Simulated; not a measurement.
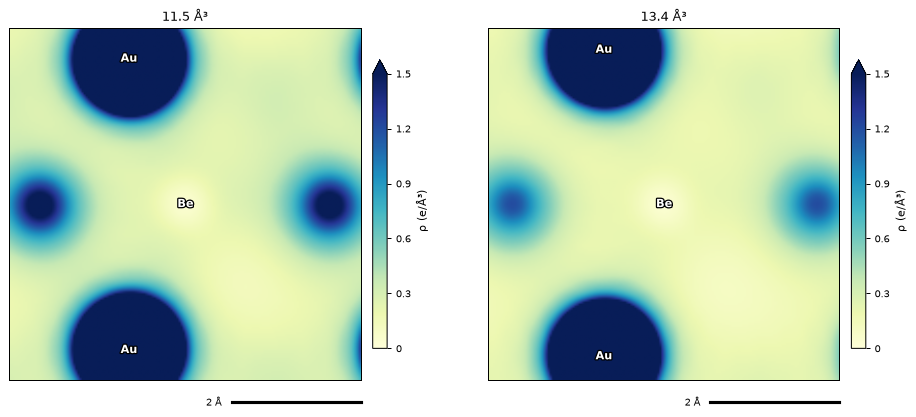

BeAu. The valence charge density (pseudo) of cells scaled evenly to different volumes (given per atom above each panel), on the (100) plane of each (indices in the axes of the cell below), at one length scale and on one colour scale.

These are results of DFT PBEsol, scalar-relativistic, plane waves, PAW, not measurements.

The largest cell:

```cif
data_structure
_symmetry_space_group_name_H-M 'P 1'
_symmetry_Int_Tables_number 1
_cell_length_a 4.7502
_cell_length_b 4.7502
_cell_length_c 4.7502
_cell_angle_alpha 90.000
_cell_angle_beta 90.000
_cell_angle_gamma 90.000
_cell_volume 107.18
loop_
_atom_site_label
_atom_site_type_symbol
_atom_site_fract_x
_atom_site_fract_y
_atom_site_fract_z
_atom_site_occupancy
Be1 Be 0.84530 0.84530 0.84530 1
Be2 Be 0.65470 0.15470 0.34530 1
Be3 Be 0.34530 0.65470 0.15470 1
Be4 Be 0.15470 0.34530 0.65470 1
Au1 Au 0.15118 0.15118 0.15118 1
Au2 Au 0.34882 0.84882 0.65118 1
Au3 Au 0.65118 0.34882 0.84882 1
Au4 Au 0.84882 0.65118 0.34882 1
```

| volume (Å³/atom) | Be–Au contact in the plane (Å) | ρ at its midpoint (e/Å³) | pressure (GPa) | 
| --- | --- | --- | --- |
| 11.50 | 2.420 | 0.465 | 19.6 | 
| 12.64 | 2.491 | ? | ? | 
| 13.40 | 2.532 | 0.384 | −8.4 | 

Estimate the missing row, and compare with the calculation.

Answer. Over the known rows ln ρ falls by 1.71 per Å of Be–Au distance (the line through the two), which gives 0.412 e/Å³ at 2.491 Å; the calculation gives 0.416 e/Å³. For the pressure, a straight line in volume between the neighbouring rows gives 2.8 GPa; the calculation gives 0.0, lower because pressure rises ever faster on compression.

Wall times with 8 atoms in the input: PBEsol relaxation (2 runs), 16 to 41 s each; PBEsol cell relaxation, 62 s. They ran on 2 threads of AMD EPYC 7R43 (Zen 3) or Arm Neoverse V1. Launch command of the longest: `dft run input.yaml --threads 2 --pin off --max-ram 7168MiB --backend cpu --events-out ev --progress --plain --runs-dir out`. The times give a sense of scale, and aren't a controlled comparison. The hosts were shared, so the times are rough. The program was a development build.
